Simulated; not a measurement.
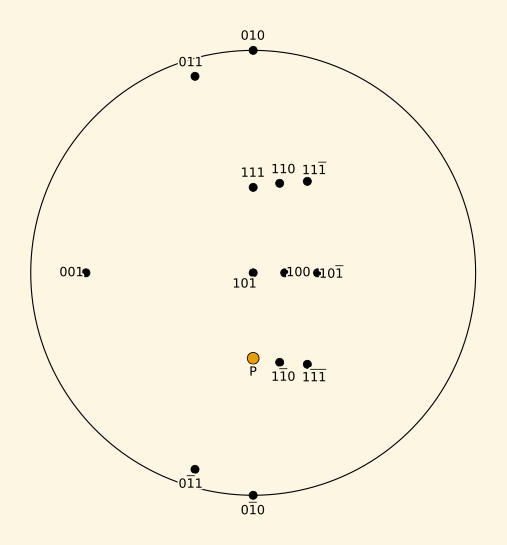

Stereographic projection of plane normals (upper hemisphere) centred on (1 0 1). Crystal: Ba₂PdO₃, the end point of a relaxation with DFT, r2SCAN, plane waves, PAW. Symmetry computed with spglib at a tolerance of 0.002 Å; standard conventional cell.

a = 3.848 Å, b = 4.101 Å, c = 13.308 Å, α = 90.00°, β = 90.00°, γ = 90.00°.

### Index the pole marked P.

P is (1 −1 1), 42.0° from the centre.

### What is the angle between the normals of (0 −1 1) and (0 −1 0), and what are their d_hkl = 1/|g|?

17.1°; d = 3.920 Å and 4.101 Å.

Cost: the r2SCAN relaxation behind this (6 atoms in its input) took 1.8 min of wall time on 2 threads of AMD EPYC 7R13 (Zen 3). The host was shared, and the program was a development build.
